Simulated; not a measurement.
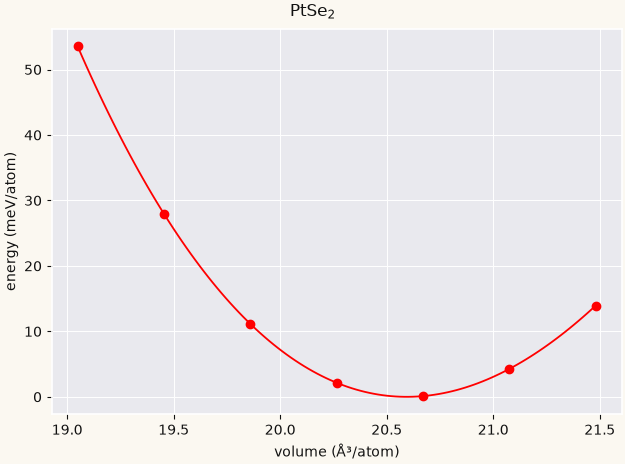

The figure shows the energy against volume for PtSe₂, space group P-3m1 (No. 164).

Starting cell:
```xyz
3
Lattice="3.7240 0.0000 0.0000 -1.8620 3.2251 0.0000 0.0000 0.0000 5.0620" Properties=species:S:1:pos:R:3 pbc="T T T"
Pt    0.0000    0.0000    0.0000
Se    1.8620    1.0750    3.7965
Se    0.0000    2.1501    1.2655
```

How it was computed, with an electronic-structure code: all-electron LAPW DFT, no spin polarisation; energies at scaled volumes of the given cell, shape and fractions fixed, counted from the fit's minimum, third-order Birch-Murnaghan fit. Level: PBEsol.

```
         setting                                   value
          k mesh                                   8×8×5
     occupations                             Fermi–Dirac
  smearing width                                 0.05 eV
      potentials  all electron LAPW, scalar relativistic
program settings               basis error eV/atom 0.002
```

From this curve and the settings, what does the calculation give for the pressure at the same points?

The pressure falls from 11.98 GPa at volume 19.05 Å³/atom to −4.82 GPa at 21.48 Å³/atom, and changes sign near 20.60 Å³/atom.

| volume (Å³/atom) | pressure (GPa) |
| --- | --- |
| 19.05 | 11.98 |
| 19.45 | 8.31 |
| 19.86 | 5.05 |
| 20.27 | 2.14 |
| 20.67 | −0.46 |
| 21.08 | −2.77 |
| 21.48 | −4.82 |

Note: spin-orbit coupling left out, heavy elements; the atomic fractions, and in a volume scan the shape, are frozen while scaling, which makes layered, chain and framework solids too stiff.

The PBEsol equation of state behind this (3 atoms in its input) took 1.7 min (wall time) on 2 threads of Intel Xeon Platinum 8375C (Ice Lake). The host was shared, so the time is rough. The program was a development build.
